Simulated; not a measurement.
System: zincblende YN, space group F-43m, 2 atoms in the primitive cell.

```cif
data_structure
_symmetry_space_group_name_H-M 'P 1'
_symmetry_Int_Tables_number 1
_cell_length_a 3.7448
_cell_length_b 3.7448
_cell_length_c 3.7448
_cell_angle_alpha 60.000
_cell_angle_beta 60.000
_cell_angle_gamma 60.000
_cell_volume 37.13
loop_
_atom_site_label
_atom_site_type_symbol
_atom_site_fract_x
_atom_site_fract_y
_atom_site_fract_z
_atom_site_occupancy
Y1 Y 0.00000 0.00000 0.00000 1
N1 N 0.25000 0.25000 0.25000 1
```

Computed with an electronic-structure code: revPBE, built-in PAW, no spin polarisation, no spin-orbit coupling, 9×9×9 k mesh, 420 eV cutoff, Fermi-Dirac smearing of 0.05 eV.

What will the band structure and density of states look like? The path is Γ–X–W–K–Γ–L–U–W–L–K|U–X.

A semiconductor. The gap along this path is 2.11 eV and indirect, from the valence-band top at W to the conduction-band bottom at Γ; the smallest direct gap is 2.27 eV, at W. At X the top valence band lies only 0.03 eV lower. The top valence level at W is a single band, not degenerate (spin aside). The top valence band spans 1.5 eV and the lowest conduction band 2.3 eV. The direct gaps are 2.27 eV at W, 2.39 eV at X and 3.61 eV at Γ.

The PAW data sets were made with another functional. LDA, GGA and most meta-GGA functionals understate gaps. The usual form of YN is rocksalt.

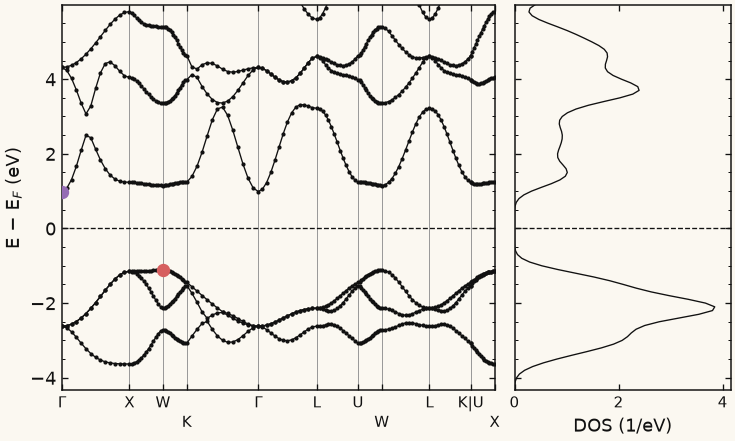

Band structure and density of states. Energies are counted from the Fermi level. The DOS curve is built from the levels of the k mesh with Gaussians 0.55 eV wide, which also blur the band edges; ripples of that width can come from the mesh.

Cost: the revPBE band structure behind this (2 atoms in its input) took 2.8 s on 2 threads of Arm Neoverse V1, with a peak memory of 0.29 GiB. The command was `dft run input.yaml --threads 2 --pin off --max-ram 5632MiB --backend cpu --events-out ev --progress --plain --runs-dir out`. The host was shared, and the program was a development build.
